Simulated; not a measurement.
Al₃GaN₄: single-point calculation

The run: single-point calculation of Al₃GaN₄ (P1, 8 atoms in the cell). Method and program: DFT PBEsol, scalar-relativistic, plane waves, PAW, no spin polarisation.

The structure derives from a Materials Project entry. It belongs to a series of runs on one base structure; here: all atoms moved at random (sigma 0.06 A a component). Figures and captions count atoms from 1; the log counts them from 0 in places.

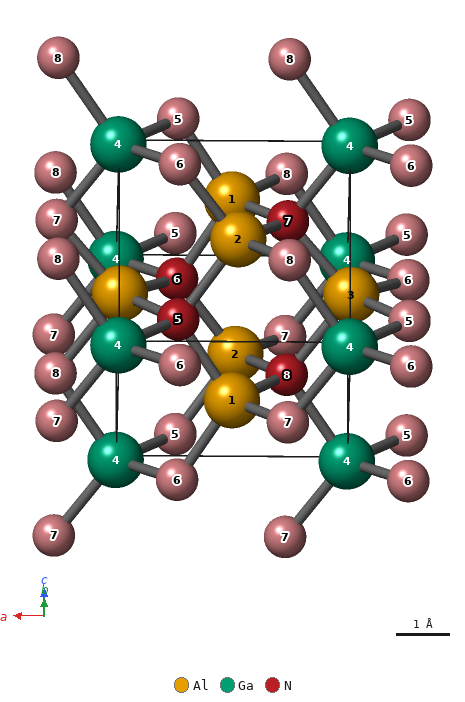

**Figure 1.** The input geometry (ball-and-stick view of the cell of the calculation, seen at an oblique angle; neighbours outside the cell are drawn fainter; atoms are numbered from 1 in the order of the input). An atom can appear more than once, as a periodic image.

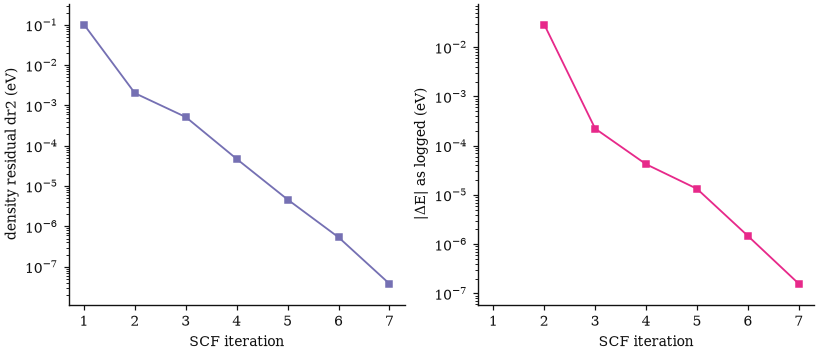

**Figure 2.** Convergence of the self-consistent field: density residual dr2 and size of the energy change against the SCF iteration. The residual falls at every step.

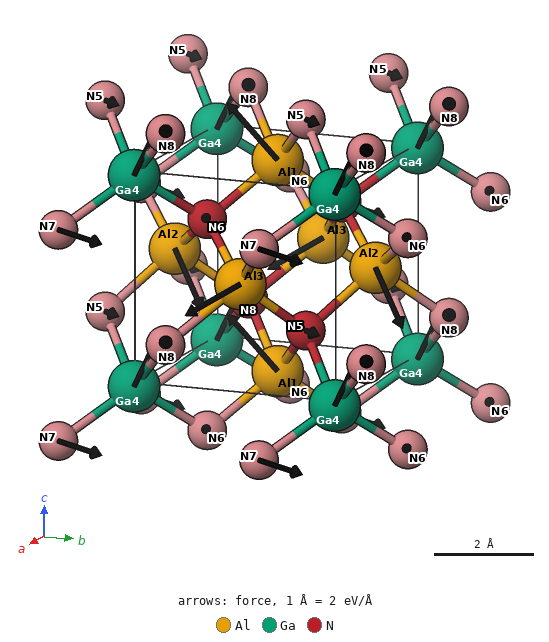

**Figure 3.** Forces on the atoms as black arrows (ball-and-stick view of the cell of the calculation, seen slightly off an axis; neighbours outside the cell are drawn fainter; atoms are numbered from 1 in the order of the input). The largest act on Al1 (3.16 eV/Å); Al2 (2.93 eV/Å); Al3 (2.68 eV/Å); Ga4 (2.33 eV/Å), among others. The geometry is not a stationary point of this energy.

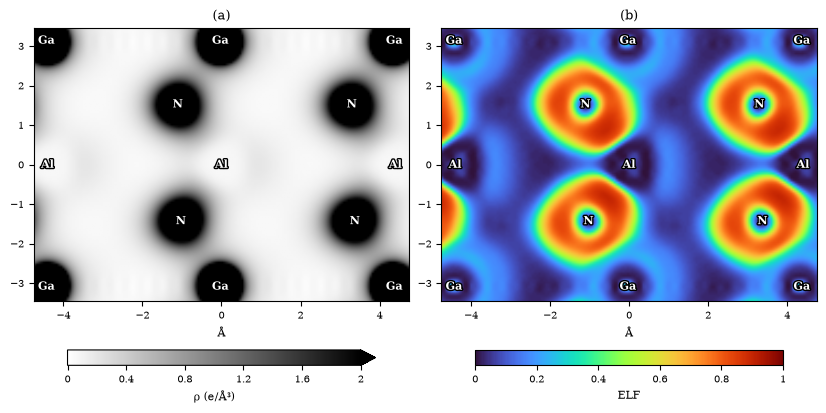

**Figure 4.** (a) valence electron density; (b) electron localisation function on the (110) plane of the conventional cell. Atoms in the plane: Al, Ga and N. Ga–N (1.93 Å): the density is about 0.76 e/Å³ at the midpoint; the ELF is about 0.45 at the midpoint. Away from the nuclei the density in this plane falls to 0.03 e/Å³ at its lowest. The fields are those of the smooth PAW valence density.

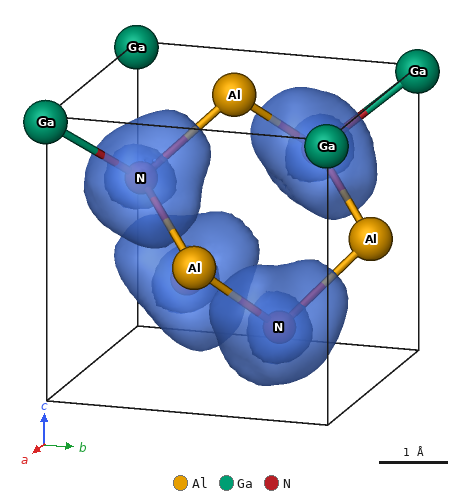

**Figure 5.** Isosurface of the ELF at 0.75 (blue), seen slightly off an axis. Core shells and regions of very low density are left out. Sticks mark near contacts. The outline is the cell set on symmetry axes. Profiles from the grid: Al–N (1.76 Å): the ELF peaks at about 0.90 between the atoms (a shared but strongly polarised pair). Ga–N (1.93 Å): the ELF is about 0.45 at the midpoint.

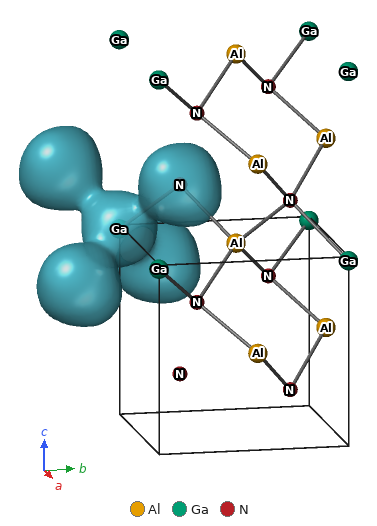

**Figure 6.** Isosurface of the valence electron density at 0.5 e/Å³ (cyan), seen slightly off an axis. Sticks mark near contacts. The outline is the cell set on symmetry axes. At this value the density breaks into separate islands; it holds about 70 % of the electrons treated as valence (semicore included). On the grid the lowest density along these lines, outside the cores, is 0.68 e/Å³ (Al–N, 1.76 Å), 0.74 e/Å³ (Ga–N, 1.93 Å), 0.63 e/Å³ (Al–N, 1.82 Å) and 0.59 e/Å³ (Al–N, 1.86 Å).

These pictures come from the run below.

**Input**
```yaml
crystal:
  lattice:
    - [4.40143853, 0.0, 0.0]
    - [0.0, 4.40143853, 0.0]
    - [0.0, 0.0, 4.40143853]
  atoms:
    - { symbol: Al, position: [0.5062818844, 0.5075990083, -0.0111250078] }
    - { symbol: Al, position: [0.4848482492, -0.0137435549, 0.5172222616] }
    - { symbol: Al, position: [-0.0092803899, 0.5217061949, 0.5090619853] }
    - { symbol: Ga, position: [0.0031513828, -0.0031137273, -0.020033967] }
    - { symbol: "N", position: [0.7414941331, 0.7447378726, 0.2545152575] }
    - { symbol: "N", position: [0.7404845452, 0.252780987, 0.7372401986] }
    - { symbol: "N", position: [0.2668766017, 0.7282229023, 0.7550599041] }
    - { symbol: "N", position: [0.2661435935, 0.2618103171, 0.2580593677] }
basis:
  ecutwfc: 420
kpoints:
  mp_grid: { grid: [6, 6, 6] }
hamiltonian:
  xc: pbesol
scf:
  occupations: { method: gaussian, width: 0.05 }
output:
  forces: true
  stress: true
  eigenvalues: true
  write_density: true
  write_potential: true
  elf: true
  volumetric_format: npy
```

Launch command:
```bash
dft run input.yaml --threads 2 --pin off --max-ram 5120MiB --backend cpu --events-out ev --progress --plain --runs-dir out
```

**The program's output**
```
Engine: dft, aarch64-unknown-linux-gnu
Pseudopotentials: kind: paw
Pseudopotential: Al, paw, valence charge 3, recommended cutoff 420 eV (normal), Al.paw
Pseudopotential: Ga, paw, valence charge 13, recommended cutoff 420 eV (normal), Ga.paw
Pseudopotential: N, paw, valence charge 5, recommended cutoff 420 eV (normal), N.paw
Functional definition: PBEsol
  exchange = pbesol_x
  correlation = pbesol_c
Crystal: 8 atoms, lattice volume = 85.268 Å³
Basis set: ecut = 420 eV, 1743 PW (Γ), exchange–correlation on 60×60×60 points (8 copies of the dense FFT grid, shifted against one another)
Bands: 29, of which v1, the nominal top of the filled ones, is band 21 counted from 1 (20 counted from 0)
Symmetry: 1 space group operations
Space group: P1 (ITA 1), of the structure as read, at distance tolerance 4.4e-5 Å
k-points: 112 of 216 (time reversal used)
Non-local potential: Al, projectors of the file, l = 0: 2, l = 1: 2, l = 2: 1
Non-local potential: Ga, projectors of the file, l = 0: 2, l = 1: 2, l = 2: 3, l = 3: 1
Non-local potential: N, projectors of the file, l = 0: 2, l = 1: 2, l = 2: 1
PAW form: soft (Blöchl's): semilocal exchange-correlation on the pseudo side does not see the compensation charge
PAW frozen core: Al, regenerated for the run's functional, and the local potential with it (the file was generated under x = pbe(κ = 0.804, μ = 0.2195149727645171), c = pbe(β = 0.06672455060314922))
PAW frozen core: Ga, regenerated for the run's functional, and the local potential with it (the file was generated under x = pbe(κ = 0.804, μ = 0.2195149727645171), c = pbe(β = 0.06672455060314922))
PAW frozen core: N, regenerated for the run's functional, and the local potential with it (the file was generated under x = pbe(κ = 0.804, μ = 0.2195149727645171), c = pbe(β = 0.06672455060314922))
PAW one-centre angular grid: Al, 110 points (default); XC on 64 Gauss nodes
PAW one-centre angular grid: Ga, 590 points (default); XC on 64 Gauss nodes
PAW one-centre angular grid: N, 110 points (default); XC on 64 Gauss nodes
Initial density: superposition of atomic densities (neutral atoms: chi_scale 0, normalization atom), corrected by the library's trained network
Initial wavefunctions: pseudopotential atomic-orbital guess
Functional: x = pbesol(κ = 0.804, μ = 0.12345679012345678), c = pbesol(β = 0.046)
SCF iter   1: F=—  HF=-6839.959155 eV  |F-HF|=—  |Δ(HF+E_count)|=         —  Δρ=1.08e-2  dr2=1.02e-1  ethr=1.77e-3  ⟨swp⟩=6.8  Hψ=16592  notcnv=0  defer=5
preconditioner: auto → Resta (q_TF=auto, 2.425 Å⁻¹)  ε∞=4.2  [insulator: Δε(μ)=2.097 eV  Ē_g=14.559 eV  σ=0.050 eV  W_gap=1.00  n_scr=18 (ndim 8)  ℏωp=26.1 eV  f_vac=0.000  D(μ)=0.00/eV (n_scr^D=0)  ε∞_Penn≈4.2]
SCF iter   2: F=—  HF=-6839.930391 eV  |F-HF|=—  |Δ(HF+E_count)|=   2.88e-2  Δρ=1.72e-3  dr2=2.02e-3  ethr=2.42e-4  ⟨swp⟩=2.4  Hψ=6155  notcnv=0  defer=381
SCF iter   3: F=—  HF=-6839.930169 eV  |F-HF|=—  |Δ(HF+E_count)|=   2.22e-4  Δρ=8.80e-4  dr2=5.16e-4  ethr=4.81e-6  ⟨swp⟩=1.7  Hψ=3574  notcnv=0  defer=381
SCF iter   4: F=—  HF=-6839.930127 eV  |F-HF|=—  |Δ(HF+E_count)|=   4.20e-5  Δρ=2.30e-4  dr2=4.71e-5  ethr=1.23e-6  ⟨swp⟩=2.5  Hψ=5349  notcnv=0  defer=381
SCF iter   5: F=—  HF=-6839.930141 eV  |F-HF|=—  |Δ(HF+E_count)|=   1.33e-5  Δρ=8.59e-5  dr2=4.64e-6  ethr=1.12e-7  ⟨swp⟩=2.0  Hψ=5202  notcnv=0  defer=381
SCF iter   6: F=—  HF=-6839.930142 eV  |F-HF|=—  |Δ(HF+E_count)|=   1.47e-6  Δρ=2.53e-5  dr2=5.37e-7  ethr=1.10e-8  ⟨swp⟩=2.5  Hψ=5483  notcnv=0  defer=381
SCF iter   7: F=-6839.930142 eV  HF=-6839.930142 eV  |F-HF|=2.07e-8  |Δ(HF+E_count)|=   1.57e-7  Δρ=6.68e-6  dr2=3.77e-8  ethr=2.38e-10  ⟨swp⟩=13.2  Hψ=22497  notcnv=0
SCF 1 converged in 7 iterations: F = -6839.930142 eV  dr2 = 3.77e-8
  Residual-converged pass: ⟨swp⟩=1.0  Hψ=3696  notcnv=0  max |occ|·‖R‖ = 7.1e-9 eV (tolerance 1.0e-8 eV)  dr2=3.77e-8  dr2_onsite=8.76e-9  max |Δocc| = 4.5e-220
  greatest PAW one-centre occupation: 0.995 electrons in one spin orbital (limit 2), on the Ga atom at site 3 (counted from 0), in its partial waves of l = 2
SCF converged after 7 iterations
Free energy (F): -6839.930142 eV
Harris-Foulkes:  -6839.930142 eV  (|F-HF|=2.07e-8)
Internal energy: -6839.930142 eV  (E = F + TS)
E sigma→0 (E₀):  -6839.930142 eV
Fermi energy:    8.861474 eV
--- Per-component energies (eV) ---
  E_band       = 20.961764
  E_kinetic    = 723.311637
  E_local      = -3035.263510  (includes V_loc(G=0)·N_el)
  E_nonlocal   = 643.043872
  E_hartree    = 1326.581591
  E_xc         = -429.713467
  E_vxc        = -456.143088  (∫ρ·V_xc dr)
  E_paw        = -3809.379078  (= ΣΔE_a)
  E_vpaw       = -507.143924  (= ΣTr[D̂ρ^β])
  E_aug_tail   = 0.000284  (compensation charges beyond the density's cutoff)
  E_ewald      = -2259.544260
  E_core_change = 1.032790  (= ΣΔE_core)
  E_smearing   = -0.000000  (= −TS)
  E_closure    = 0.000000  (closes the sum)
  Σ components = -6839.930142   (vs F -6839.930142, Δ=0.00e0)
--- Forces (eV/Å), atoms counted from 1 ---
  atom   1  Al     0.54705779    -2.02553463     2.36825729
  atom   2  Al     1.02631750     1.63251830    -2.20639639
  atom   3  Al     0.65647845    -2.19156561    -1.39209841
  atom   4  Ga    -0.05840405     1.01064105     2.09911725
  atom   5  N      0.20141363     0.72521639    -0.12024176
  atom   6  N      0.39686843     0.03136718     0.20734987
  atom   7  N     -1.73886252     1.22493808    -0.88701293
  atom   8  N     -1.03086094    -0.40761850    -0.06902906
  max |Σ_I F_I| component: 5.41e-5 eV/Å
--- Stress (GPa, compression-positive) ---
        2.772347      -1.429788       2.129831
       -1.429817       1.728558      -2.513379
        2.129828      -2.513346       1.787378
  P = ⅓ Tr σ = 2.0961 GPa (20.961 kbar)
--- Band table (eV; the first three rows and the last of 112) ---
  k-point 0: bands = ["-7.7863", "-6.2085", "-5.9322", "-5.6679", "-5.2950", "-5.2866", "-4.4717", "-4.2139", "-3.8998", "1.7019", "2.4836", "2.5764", "5.2411", "5.3607", "5.4687", "5.5794", "5.7081", "5.7734", "7.5384", "7.6612", "7.7152", "9.9569", "10.7475", "10.9857", "11.8225", "14.2908", "15.9237", "16.1057", "19.2646"]
  k-point 1: bands = ["-7.6764", "-6.2143", "-5.9598", "-5.6758", "-5.2901", "-5.2851", "-4.5388", "-4.3041", "-3.9180", "1.8939", "2.6964", "2.7322", "5.0186", "5.2262", "5.2582", "5.4260", "5.5737", "5.6592", "7.0113", "7.4928", "7.5898", "10.5231", "11.2810", "11.5429", "12.3470", "14.6688", "16.1875", "16.5544", "18.9262"]
  k-point 2: bands = ["-7.3983", "-6.2344", "-6.0541", "-5.6923", "-5.2832", "-5.2744", "-4.8878", "-4.3284", "-3.8816", "2.3239", "3.0310", "3.3669", "4.4928", "4.6378", "4.7760", "4.9116", "5.7335", "5.8618", "5.9599", "7.1648", "7.3107", "11.6612", "12.4395", "12.6637", "13.4999", "15.3826", "16.8193", "17.6443", "18.2600"]
  k-point 111: bands = ["-6.8293", "-6.3133", "-6.0341", "-5.4452", "-5.2581", "-5.2497", "-4.6685", "-4.4936", "-4.2283", "0.5952", "1.2627", "1.4654", "2.0407", "6.1543", "6.3874", "6.7096", "6.8152", "7.1817", "7.3307", "7.4886", "7.7661", "12.7192", "14.1141", "14.3594", "14.5099", "16.1813", "16.7284", "17.1508", "17.6559"]
```

**Results in brief**

| quantity | value |
| --- | --- |
| outcome | converged |
| space group (tolerance 0.01 Å) | P1 (1) |
| electrons treated | 42 |
| free energy | −6839.9301 eV |
| Fermi energy | 8.861 eV |
| gap on the k-point mesh | 2.19 eV |
| pressure | 2.10 GPa |
| largest force (length of the vector) | 3.164 eV/Å |
| hardware | 2 threads of Arm Neoverse V1, 24 GiB of memory available, shared host |
| wall time | 19 s (CPU time 38 s) |
| peak memory | 0.48 GiB |
